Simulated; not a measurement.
# Calculations on AlCu3

### Vibrations

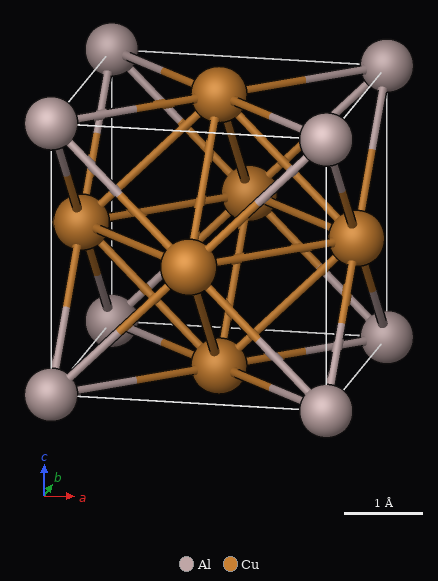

Normal modes of crystalline AlCu₃, space group Pm-3m (No. 221), at the zone centre. A ball-and-stick model of the cell of the calculation, seen slightly off an axis.

The calculation used an electronic-structure code, DFT PBEsol, scalar-relativistic, plane waves, PAW.

The input:
```yaml
crystal:
  lattice:
    - [3.6324203597, 0.0, 0.0]
    - [0.0, 3.6324203597, 0.0]
    - [0.0, 0.0, 3.6324203597]
  atoms:
    - { symbol: Al, position: [0.0, 0.0, 0.0] }
    - { symbol: Cu, position: [0.5, 0.5, 0.0] }
    - { symbol: Cu, position: [0.5, 0.0, 0.5] }
    - { symbol: Cu, position: [0.0, 0.5, 0.5] }
basis:
  ecutwfc: 420
kpoints:
  mp_grid: { grid: [12, 12, 12] }
hamiltonian:
  xc: pbesol
scf:
  occupations: { method: fermi_dirac, width: 0.15 }
output:
  eigenvalues: true
phonons:
  method: dfpt
  eigenvectors: true
```

Command:
```bash
dft run input.yaml --threads 1 --pin off --max-ram 3072MiB --backend cpu --events-out ev --progress --plain --runs-dir out
```

The frequencies depend somewhat on the k-mesh and the smearing.

List the optical modes.

The calculation's cell holds 4 atoms, so there are 9 optical modes, in 3 levels. The optical modes span T₂u + 2T₁u. No level is unstable.

| level | symmetry | frequency (cm⁻¹) | activity |
| --- | --- | --- | --- |
| 1 | T₂u | 165 | silent |
| 2 | T₁u | 199 | infrared-active |
| 3 | T₁u | 303 | infrared-active |

In this calculation the crystal has no gap, so free carriers would screen its infrared response.

The displacement patterns (one member of each degenerate set):

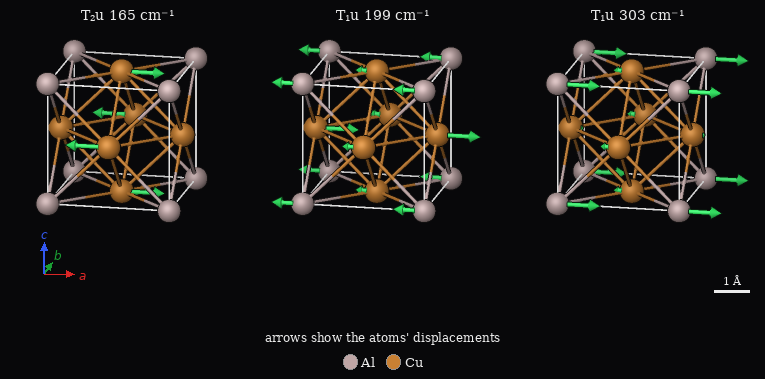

### One mode

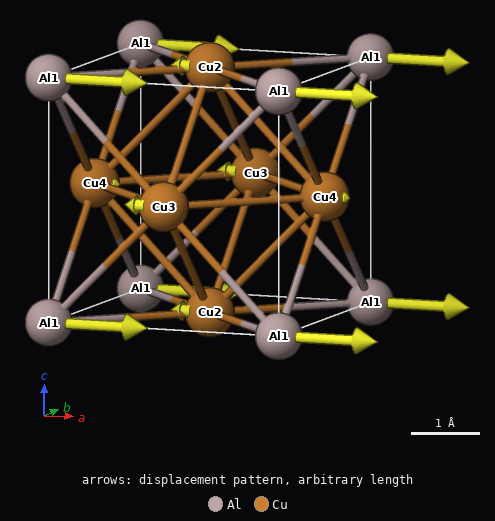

One vibrational mode of a crystal of AlCu3 at the zone centre. The yellow arrows give the relative displacements of the atoms. A ball-and-stick model of the cell of the calculation, seen slightly off an axis.

Method: DFT r2SCAN, scalar-relativistic, plane waves, PAW.

Input file:
```yaml
crystal:
  lattice:
    - [3.6422625301, 0.0, 0.0]
    - [0.0, 3.6422625301, 0.0]
    - [0.0, 0.0, 3.6422625301]
  atoms:
    - { symbol: Al, position: [0.0, 0.0, 0.0] }
    - { symbol: Cu, position: [0.5, 0.5, 0.0] }
    - { symbol: Cu, position: [0.5, 0.0, 0.5] }
    - { symbol: Cu, position: [0.0, 0.5, 0.5] }
basis:
  ecutwfc: 500
kpoints:
  mp_grid: { grid: [12, 12, 12] }
hamiltonian:
  xc: r2scan
scf:
  occupations: { method: fermi_dirac, width: 0.15 }
output:
  eigenvalues: true
phonons:
  method: dfpt
  eigenvectors: true
```

Launched with:
```bash
dft run input.yaml --threads 1 --pin off --max-ram 3072MiB --backend cpu --events-out ev --progress --plain --runs-dir out
```

The frequencies depend somewhat on the k-mesh and the smearing.

### Give the symmetry, activity and frequency of this mode.

This is the T₁u mode (triply degenerate; one member of the set is drawn) at 305 cm⁻¹, the highest optical level, infrared-active by symmetry. All motion is along a; the kinetic energy is shared as Al 76 %, Cu 24 %. In this calculation the crystal has no gap, so free carriers would screen its infrared response.

### Softest mode

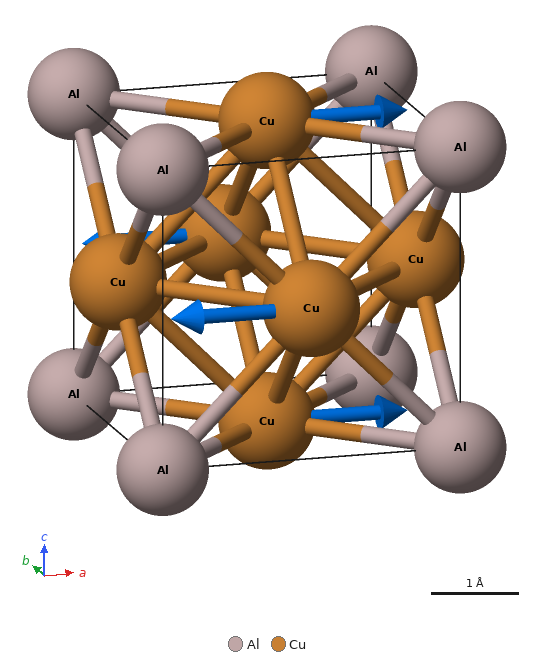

The lowest optical mode of solid AlCu3, space group Pm-3m (No. 221), at the zone centre. Displacements are drawn as blue arrows; their common scale and sign are arbitrary. Style: ball-and-stick. Shown: the cell of the calculation, slightly off an axis.

Theory: DFT LDA, scalar-relativistic, plane waves, PAW. Settings: plane-wave cutoff 420 eV; k-point mesh 12 × 12 × 12; occupations fermi dirac; smearing width 0.15 eV; no spin polarisation.

The frequencies depend somewhat on the k-mesh and the smearing.

Q: Is the structure stable against all modes at this point?

A: Yes: this softest mode has a real frequency, and so have all others here. That speaks for this wave vector alone: the rest of the zone isn't judged here. This is the T₂u mode (triply degenerate; one member of the set is drawn) at 5.05 THz, the lowest optical level, silent by symmetry (neither infrared- nor Raman-active). The Al atoms stay at rest; atoms of one kind move against one another, with no net shift of their sublattice.

Wall time of the runs, where recorded: LDA phonon run, 2.5 min on one thread of Intel Xeon Platinum 8488C (Sapphire Rapids); PBEsol phonon run, 5.6 min on one thread of Arm Neoverse V1. The times give a sense of scale, and aren't a controlled comparison. The hosts were shared with other jobs. The program was a development build.
